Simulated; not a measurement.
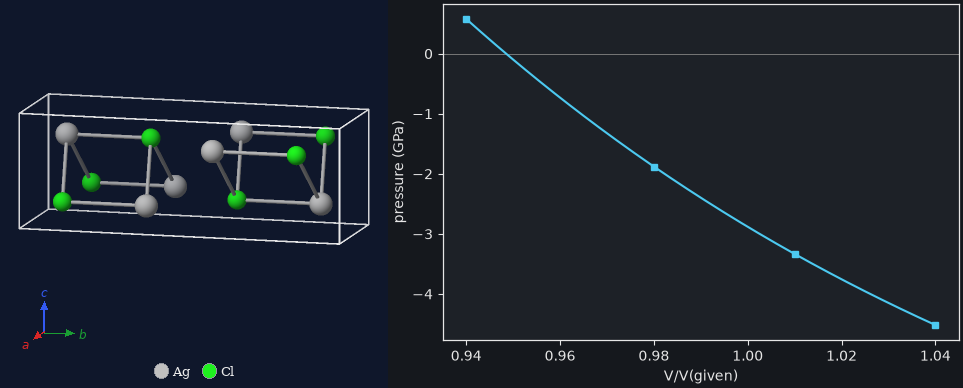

The picture above shows the pressure against V/V(given) for AgCl, space group Cmcm (No. 63). The conventional cell is drawn beside the plot.

Structure:
```cif
data_structure
_symmetry_space_group_name_H-M 'P 1'
_symmetry_Int_Tables_number 1
_cell_length_a 5.8631
_cell_length_b 5.8631
_cell_length_c 3.9240
_cell_angle_alpha 90.000
_cell_angle_beta 90.000
_cell_angle_gamma 142.783
_cell_volume 81.59
loop_
_atom_site_label
_atom_site_type_symbol
_atom_site_fract_x
_atom_site_fract_y
_atom_site_fract_z
_atom_site_occupancy
Ag1 Ag 0.39660 0.60340 0.75000 1
Ag2 Ag 0.60340 0.39660 0.25000 1
Cl1 Cl 0.86540 0.13460 0.25000 1
Cl2 Cl 0.13460 0.86540 0.75000 1
```

How it was computed, with an electronic-structure code: periodic Kohn-Sham DFT of a crystal at fixed atoms, scaled to the stated factor times the given cell; pressure positive in compression. Level: PBEsol.

```tsv
setting	value
method	all-electron PAW
relativity	scalar
k mesh	9×9×8
occupations	Fermi–Dirac
smearing width	0.03 eV
nucleus	Gaussian
```

V(given) is 20.40 Å³/atom.

From this curve and the settings, what does the calculation give for the largest field gradient Vzz at the same points?

The largest field gradient Vzz rises from −5.592 1e21 V/m² at V/V(given) 0.94 to −5.575 1e21 V/m² at 1.04.

| V/V(given) | largest field gradient Vzz (1e21 V/m²) |
| --- | --- |
| 0.94 | −5.592 |
| 0.98 | −5.589 |
| 1.01 | −5.583 |
| 1.04 | −5.575 |

Keep in mind: field gradient without spin-orbit coupling on heavy atoms; small gap, it may come from the mesh; the atomic fractions, and in a volume scan the shape, are frozen while scaling, which makes layered, chain and framework solids too stiff.

Time and hardware: 4 timed runs behind this (inputs of 4 atoms) needed 32 to 36 s of wall time each, on one thread of Arm Neoverse V1. Launch command: `dft run input.yaml --threads 1 --pin off --max-ram 6144MiB --backend cpu --events-out ev --progress --plain --runs-dir out`. The hosts were shared, so the times are rough. The program was a development build.
